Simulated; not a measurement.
Consider BaTiO3 (slab).

Input

```
crystal:
  lattice:
    - [3.9557416974, 0.0, 0.0]
    - [0.0, 5.6565311112, 0.0]
    - [0.0, 0.0, 24.8965564346]
  atoms:
    - { symbol: O, position: [0.5, 0.7373230455, 0.3012464804] }
    - { symbol: O, position: [0.5, 0.2318729829, 0.3024579206] }
    - { symbol: Ti, position: [0.5, 0.999304166, 0.3541533315] }
    - { symbol: Ba, position: [0.0, 0.4915540075, 0.3558760372] }
    - { symbol: O, position: [0.0, 0.9818492994, 0.3580332003] }
    - { symbol: O, position: [0.5, 0.2263755533, 0.4148199202] }
    - { symbol: O, position: [0.5, 0.7209254907, 0.4160313604] }
    - { symbol: Ti, position: [0.5, 0.4883566738, 0.4677267712] }
    - { symbol: Ba, position: [0.0, 0.9806065153, 0.4694494769] }
    - { symbol: O, position: [0.0, 0.4709018071, 0.4716066401] }
    - { symbol: O, position: [0.5, 0.715428061, 0.5283933599] }
    - { symbol: O, position: [0.5, 0.2099779984, 0.5296048002] }
    - { symbol: Ti, position: [0.5, 0.9774091816, 0.581300211] }
    - { symbol: Ba, position: [0.0, 0.4696590231, 0.5830229167] }
    - { symbol: O, position: [0.0, 0.9599543149, 0.5851800798] }
    - { symbol: O, position: [0.5, 0.2044805688, 0.6419667997] }
    - { symbol: O, position: [0.5, 0.6990305062, 0.64317824] }
    - { symbol: Ti, position: [0.5, 0.4664616893, 0.6948736508] }
    - { symbol: Ba, position: [0.0, 0.9587115308, 0.6965963565] }
    - { symbol: O, position: [0.0, 0.4490068227, 0.6987535196] }
basis:
  ecutwfc: 420
kpoints:
  mp_grid: { grid: [7, 5, 1] }
hamiltonian:
  xc: pbesol
scf:
  occupations: { method: gaussian, width: 0.05 }
output:
  forces: true
  eigenvalues: true
  write_density: true
  write_potential: true
  elf: true
  volumetric_format: npy
relax:
  adjacent_minimum: "off"
  f_tol: 0.02
  max_steps: 60
efield:
  axis: 3
  dipole_correction: true
  ramp_width: 0.04
```

Run with:

```sh
dft run input.yaml --threads 2 --pin off --max-ram 5120MiB --backend cpu --events-out ev --progress --plain --runs-dir out
```

The fields are those of the run's last geometry, not of the input's.

Computed without spin polarisation.

Method: DFT PBEsol, scalar-relativistic, plane waves, PAW.

Q: Predict the valence pseudo-density and electron localisation function between the atoms.

A: Ba–O (2.49 Å): the density is about 0.4 e/Å³ at the midpoint; the ELF is about 0.25 at the midpoint (no shared electron pair shows on this line).
Ti–O (2.02 Å): the density is about 0.6 e/Å³ at the midpoint; the ELF peaks at about 0.85 in the valence shell of O, 0.6 Å from its nucleus, and is about 0.20 at the midpoint; no localised pair shows between them.
Ba–O (2.50 Å): the density is about 0.39 e/Å³ at the midpoint; the ELF is about 0.25 at the midpoint (no shared electron pair shows on this line).

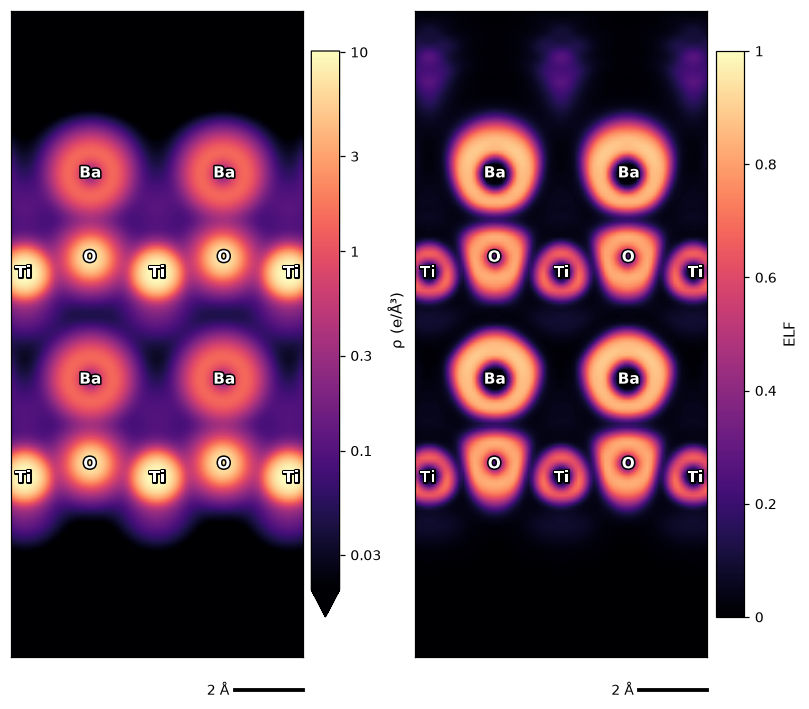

Computed valence pseudo-density and electron localisation function on the (010) plane of the calculation cell, a cut from vacuum to vacuum, in this order. 

Core electrons are frozen (PAW), and the valence fields are smoothed inside the atomic spheres.

Cost: the PBEsol relaxation behind this (20 atoms in its input) took 21 min on 2 threads of Intel Xeon Platinum 8259CL (Skylake/Cascade Lake), with a peak memory of 1.4 GiB. The host was shared, and the program was a development build.
